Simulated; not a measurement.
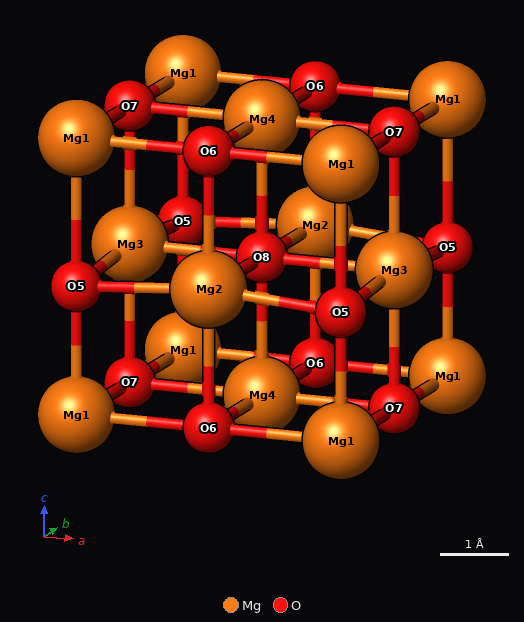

The structure as given in the input (ball-and-stick view of the cell of the calculation, set on other vectors, seen slightly off an axis; atoms are numbered from 1 in the order of the input). An atom can appear more than once, as a periodic image. Near neighbours in the periodic cell (some may lie outside the picture): Mg has 6 O at 1.96 to 2.26 Å; O has 6 Mg at 1.96 to 2.26 Å.

**Single-point calculation of MgO**

MgO (P4mm, 8 atoms in the cell), computed with DFT PBEsol, scalar-relativistic, plane waves, PAW, no spin polarisation.

The structure derives from an entry of the Crystallography Open Database. It belongs to a series of runs on one base structure; here: atom 5 (O) moved +0.150 A towards its neighbour atom 1 (Mg) at 2.107 A. Figures and captions count atoms from 1; the log counts them from 0 in places.

## What the program printed
```
Engine: dft, aarch64-unknown-linux-gnu
Pseudopotentials: kind: paw
Pseudopotential: Mg, paw, valence charge 10, recommended cutoff 420 eV (normal), Mg.paw
Pseudopotential: O, paw, valence charge 6, recommended cutoff 420 eV (normal), O.paw
Functional definition: PBEsol
  exchange = pbesol_x
  correlation = pbesol_c
Crystal: 8 atoms, lattice volume = 74.843 Å³
Basis set: ecut = 420 eV, 1419 PW (Γ), exchange–correlation on 60×60×60 points (8 copies of the dense FFT grid, shifted against one another)
Bands: 40, of which v1, the nominal top of the filled ones, is band 32 counted from 1 (31 counted from 0)
Symmetry: 8 space group operations
Space group: P4mm (ITA 99), of the structure as read, at distance tolerance 4.2e-5 Å
k-points: 40 of 216 (time reversal used)
Non-local potential: Mg, projectors of the file, l = 0: 3, l = 1: 2, l = 2: 1
Non-local potential: O, projectors of the file, l = 0: 2, l = 1: 2, l = 2: 1
PAW form: soft (Blöchl's): semilocal exchange-correlation on the pseudo side does not see the compensation charge
PAW frozen core: Mg, regenerated for the run's functional, and the local potential with it (the file was generated under x = pbe(κ = 0.804, μ = 0.2195149727645171), c = pbe(β = 0.06672455060314922))
PAW frozen core: O, regenerated for the run's functional, and the local potential with it (the file was generated under x = pbe(κ = 0.804, μ = 0.2195149727645171), c = pbe(β = 0.06672455060314922))
PAW one-centre angular grid: Mg, 110 points (default); XC on 64 Gauss nodes
PAW one-centre angular grid: O, 110 points (default); XC on 64 Gauss nodes
Initial density: superposition of atomic densities (neutral atoms: chi_scale 0, normalization atom), corrected by the library's trained network
Initial wavefunctions: pseudopotential atomic-orbital guess
Functional: x = pbesol(κ = 0.804, μ = 0.12345679012345678), c = pbesol(β = 0.046)
SCF iter   1: F=—  HF=-9903.402207 eV  |F-HF|=—  |Δ(HF+E_count)|=         —  Δρ=1.46e-2  dr2=1.27e-1  ethr=1.77e-3  ⟨swp⟩=6.0  Hψ=6584  notcnv=0  defer=10
preconditioner: auto → Resta (q_TF=auto, 2.658 Å⁻¹)  ε∞=3.4  [insulator: Δε(μ)=4.458 eV  Ē_g=15.624 eV  σ=0.050 eV  W_gap=1.00  n_scr=26 (ndim 8)  ℏωp=24.3 eV  f_vac=0.000  D(μ)=0.00/eV (n_scr^D=0)  ε∞_Penn≈3.4]
SCF iter   2: F=—  HF=-9903.363621 eV  |F-HF|=—  |Δ(HF+E_count)|=   3.86e-2  Δρ=2.33e-3  dr2=1.51e-3  ethr=1.98e-4  ⟨swp⟩=2.0  Hψ=2597  notcnv=0  defer=110
SCF iter   3: F=—  HF=-9903.363224 eV  |F-HF|=—  |Δ(HF+E_count)|=   3.97e-4  Δρ=1.10e-3  dr2=4.78e-4  ethr=2.36e-6  ⟨swp⟩=2.2  Hψ=2361  notcnv=0  defer=110
SCF iter   4: F=—  HF=-9903.363218 eV  |F-HF|=—  |Δ(HF+E_count)|=   6.20e-6  Δρ=2.19e-4  dr2=3.15e-5  ethr=7.47e-7  ⟨swp⟩=2.0  Hψ=2238  notcnv=0  defer=110
SCF iter   5: F=—  HF=-9903.362177 eV  |F-HF|=—  |Δ(HF+E_count)|=   1.04e-3  Δρ=4.60e-5  dr2=7.87e-7  ethr=4.92e-8  ⟨swp⟩=3.1  Hψ=2774  notcnv=0  defer=110
SCF iter   6: F=—  HF=-9903.362178 eV  |F-HF|=—  |Δ(HF+E_count)|=   4.79e-7  Δρ=2.69e-5  dr2=3.97e-7  ethr=1.56e-10  ⟨swp⟩=12.7  Hψ=11057  notcnv=0
SCF iter   7: F=-9903.362178 eV  HF=-9903.362178 eV  |F-HF|=2.96e-8  |Δ(HF+E_count)|=   8.15e-8  Δρ=8.90e-6  dr2=3.75e-8  ethr=1.56e-10  ⟨swp⟩=6.5  Hψ=9289  notcnv=0
SCF 1 converged in 7 iterations: F = -9903.362178 eV  dr2 = 3.75e-8
  greatest PAW one-centre occupation: 1.000 electrons in one spin orbital (limit 2), on the Mg atom at site 0 (counted from 0), in its partial waves of l = 0
SCF converged after 7 iterations
Free energy (F): -9903.362178 eV
Harris-Foulkes:  -9903.362178 eV  (|F-HF|=2.96e-8)
Internal energy: -9903.362178 eV  (E = F + TS)
E sigma→0 (E₀):  -9903.362178 eV
Fermi energy:    10.291725 eV
--- Per-component energies (eV) ---
  E_band       = -1169.463617
  E_kinetic    = 1020.009977
  E_local      = -6414.392662  (includes V_loc(G=0)·N_el)
  E_nonlocal   = 575.047094
  E_hartree    = 2215.213931
  E_xc         = -415.661641
  E_vxc        = -535.587397  (∫ρ·V_xc dr)
  E_paw        = -1732.317575  (= ΣΔE_a)
  E_vpaw       = -244.983410  (= ΣTr[D̂ρ^β])
  E_aug_tail   = 0.010006  (compensation charges beyond the density's cutoff)
  E_ewald      = -5151.647907
  E_core_change = 0.376601  (= ΣΔE_core)
  E_smearing   = -0.000000  (= −TS)
  E_closure    = 0.000000  (closes the sum)
  Σ components = -9903.362178   (vs F -9903.362178, Δ=0.00e0)
--- Forces (eV/Å), atoms counted from 1 ---
  atom   1  Mg    -0.53031401     0.00000000     0.00000000
  atom   2  Mg    -0.21712054     0.00000000     0.00000000
  atom   3  Mg    -0.21712054     0.00000000     0.00000000
  atom   4  Mg     0.04098318     0.00000000     0.00000000
  atom   5  O      1.71331314    -0.00000000     0.00000000
  atom   6  O     -0.42994531     0.00000000     0.00000000
  atom   7  O     -0.42994531     0.00000000     0.00000000
  atom   8  O      0.07015093     0.00000000     0.00000000
  max |Σ_I F_I| component: 1.53e-6 eV/Å
--- Stress (GPa, compression-positive) ---
        1.841858      -0.000000       0.000000
       -0.000000       0.044471       0.000000
        0.000000       0.000000       0.044471
  P = ⅓ Tr σ = 0.6436 GPa (6.436 kbar)
--- Band table (eV; the first three rows and the last of 40) ---
  k-point 0: bands = ["-63.8746", "-63.8675", "-63.8531", "-63.8082", "-30.8582", "-30.8582", "-30.8564", "-30.8225", "-30.8170", "-30.8170", "-30.8024", "-30.8024", "-30.7967", "-30.7596", "-30.7536", "-30.7536", "-9.1949", "-7.6349", "-7.6176", "-7.6058", "3.8851", "3.8851", "3.9057", "6.6219", "6.6291", "6.6291", "6.6429", "6.6625", "6.6625", "7.9800", "8.0003", "8.0003", "12.5828", "16.9415", "16.9415", "16.9497", "17.7312", "17.8482", "17.8729", "20.9478"]
  k-point 1: bands = ["-63.8740", "-63.8679", "-63.8531", "-63.8083", "-30.8554", "-30.8545", "-30.8535", "-30.8232", "-30.8191", "-30.8179", "-30.8043", "-30.8018", "-30.7975", "-30.7607", "-30.7568", "-30.7549", "-9.0922", "-7.7309", "-7.6101", "-7.5915", "3.9988", "4.0194", "4.0837", "6.3254", "6.3648", "6.5237", "6.5683", "6.7246", "6.7366", "7.4685", "7.8773", "7.8929", "13.1892", "17.1033", "17.1914", "17.4330", "17.8549", "18.1985", "18.3158", "20.7703"]
  k-point 2: bands = ["-63.8726", "-63.8691", "-63.8532", "-63.8084", "-30.8476", "-30.8463", "-30.8440", "-30.8269", "-30.8259", "-30.8214", "-30.8092", "-30.7997", "-30.7985", "-30.7636", "-30.7630", "-30.7577", "-8.8092", "-8.0219", "-7.5764", "-7.5600", "4.3828", "4.4100", "4.5704", "5.7004", "5.7308", "6.3037", "6.3418", "6.4114", "6.9426", "6.9518", "7.6054", "7.6159", "14.4826", "16.9940", "17.7417", "18.4231", "18.4581", "19.1321", "19.3910", "20.1131"]
  k-point 39: bands = ["-63.8704", "-63.8704", "-63.8538", "-63.8086", "-30.8780", "-30.8716", "-30.8629", "-30.8629", "-30.8039", "-30.8028", "-30.7933", "-30.7933", "-30.7914", "-30.7578", "-30.7514", "-30.7514", "-7.8560", "-7.8452", "-7.8406", "-7.8406", "3.3313", "3.3323", "3.3323", "3.3494", "7.3218", "7.3218", "7.3354", "7.3374", "7.3442", "7.3463", "7.3651", "7.3651", "15.6099", "15.7327", "15.7376", "15.7376", "20.4048", "20.4434", "20.4434", "20.4741"]
```

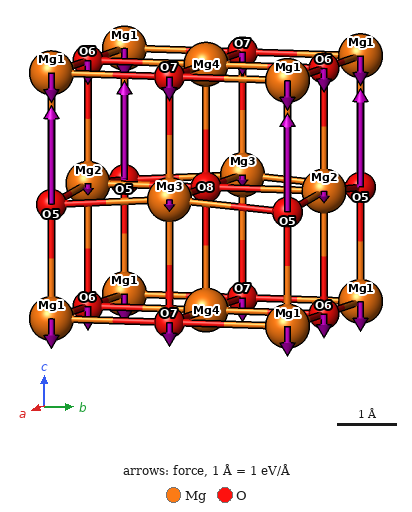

Forces on the atoms as pink arrows (ball-and-stick view of the cell of the calculation, set on other vectors, seen slightly off an axis; atoms are numbered from 1 in the order of the input); the smallest are left out. The largest act on O5 (1.71 eV/Å); Mg1 (0.53 eV/Å). The geometry is not a stationary point of this energy.

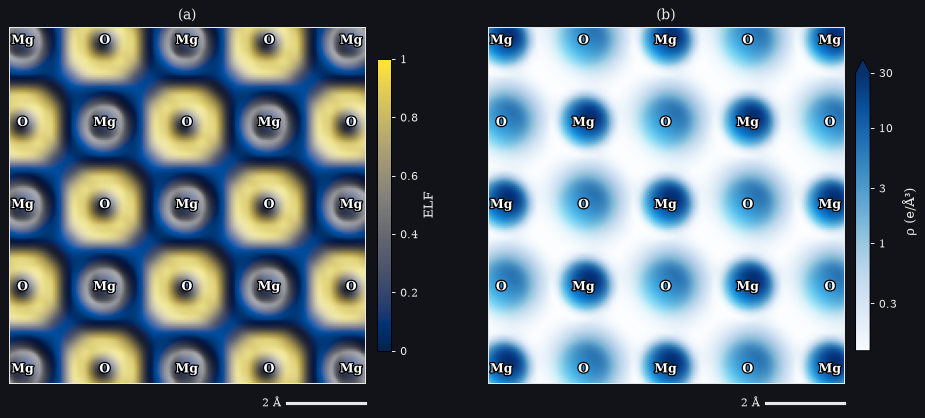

(a) ELF; (b) valence charge density (pseudo) on the (010) plane of the conventional cell. The section cuts through Mg and O sites. Mg–O (2.11 Å): the density is about 0.34 e/Å³ at the midpoint; the ELF is about 0.35 at the midpoint. Away from the nuclei the density in this plane falls to 0.12 e/Å³ at its lowest. The plotted fields are those of the smooth pseudo-waves, so they aren't physical inside the PAW spheres.

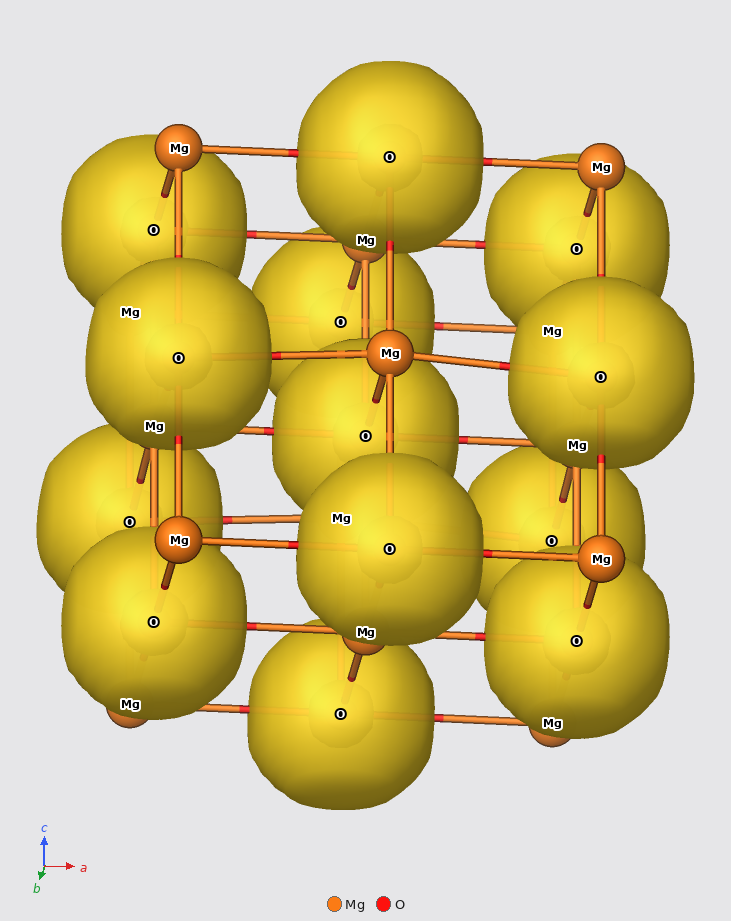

Isosurface of the ELF at 0.65 (yellow), seen at an oblique angle. Only the valence region is drawn (cores and ρ < 0.01 e/Å³ removed). Sticks mark near contacts. The outline is the cell set on symmetry axes. Profiles from the grid: Mg–O (1.96 Å): the ELF is about 0.35 at the midpoint. Mg–O (2.11 Å): the ELF is about 0.35 at the midpoint.

The run was set up as follows.

## The input
```yaml
crystal:
  lattice:
    - [4.2142114404, 0.0, 0.0]
    - [0.0, -4.2142114404, 0.0]
    - [0.0, 0.0, -4.2142114404]
  atoms:
    - { symbol: Mg, position: [0.0, 0.0, 0.0] }
    - { symbol: Mg, position: [0.5, 0.5, 0.0] }
    - { symbol: Mg, position: [0.5, 0.0, 0.5] }
    - { symbol: Mg, position: [0.0, 0.5, 0.5] }
    - { symbol: O, position: [0.4644061523, 0.0, 0.0] }
    - { symbol: O, position: [0.0, 0.5, 0.0] }
    - { symbol: O, position: [0.0, 0.0, 0.5] }
    - { symbol: O, position: [0.5, 0.5, 0.5] }
basis:
  ecutwfc: 420
kpoints:
  mp_grid: { grid: [6, 6, 6] }
hamiltonian:
  xc: pbesol
scf:
  occupations: { method: gaussian, width: 0.05 }
output:
  forces: true
  stress: true
  eigenvalues: true
  write_density: true
  write_potential: true
  elf: true
  volumetric_format: npy
```

Command:
```bash
dft run input.yaml --threads 1 --pin off --max-ram 2560MiB --backend cpu --events-out ev --progress --plain --runs-dir out
```

## Results in brief

- outcome: converged
- space group (tolerance 0.01 Å): P4mm (99)
- electrons treated: 64
- free energy: −9903.3622 eV
- Fermi energy: 10.292 eV
- gap on the k-point mesh: 4.58 eV
- pressure: 0.64 GPa
- largest force (length of the vector): 1.713 eV/Å
- hardware: 1 thread of Arm Neoverse V1, 24 GiB of memory available, shared host
- wall time: 16 s
- peak memory: 0.33 GiB
